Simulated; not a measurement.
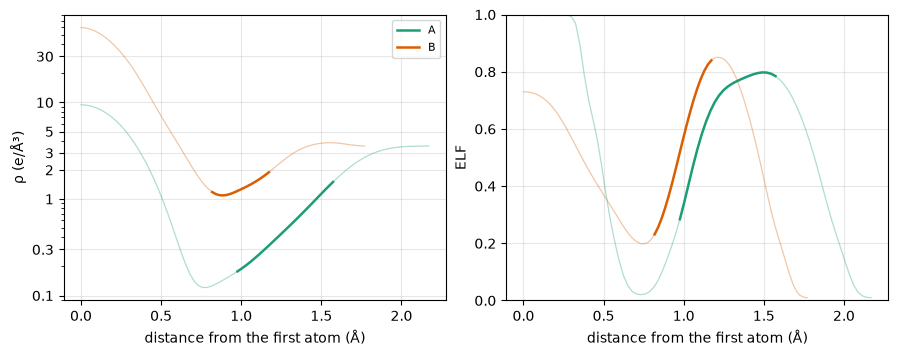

The picture shows: LiNiN. Valence charge density (pseudo) and ELF along straight lines between neighbouring atoms. Thin, pale parts lie inside the atomic spheres.

Space group P-6m2; computed pressure about −9 GPa in this cell; the program warned that a starting moment wasn't kept; spin-polarised, but the moments vanished.

Computed with DFT, PBE, PAW with the program's default frozen-core files, scalar-relativistic.

Core electrons are frozen (PAW), and the valence fields are smoothed inside the atomic spheres.

### Which curve belongs to which contact (Li–N and Ni–N)? The first atom named is at distance zero.

Curve A: Li–N (2.17 Å): ρ at the midpoint is about 0.24 e/Å³; the ELF peaks at about 0.80 in the valence shell of N, 0.7 Å from its nucleus, and is about 0.55 at the midpoint. Curve B: Ni–N (1.77 Å): ρ at the midpoint is about 1.1 e/Å³; the ELF peaks at about 0.85 in the valence shell of N, 0.6 Å from its nucleus, and is about 0.35 at the midpoint.

The run behind this (3 atoms in its input) took 47 s on one thread of Arm Neoverse V2. Launch command: `dft run input.yaml --threads 1 --pin off --max-ram 6144MiB --backend cpu --events-out ev --progress --plain --runs-dir out`. The host was shared, so the time is rough. The program was a development build.
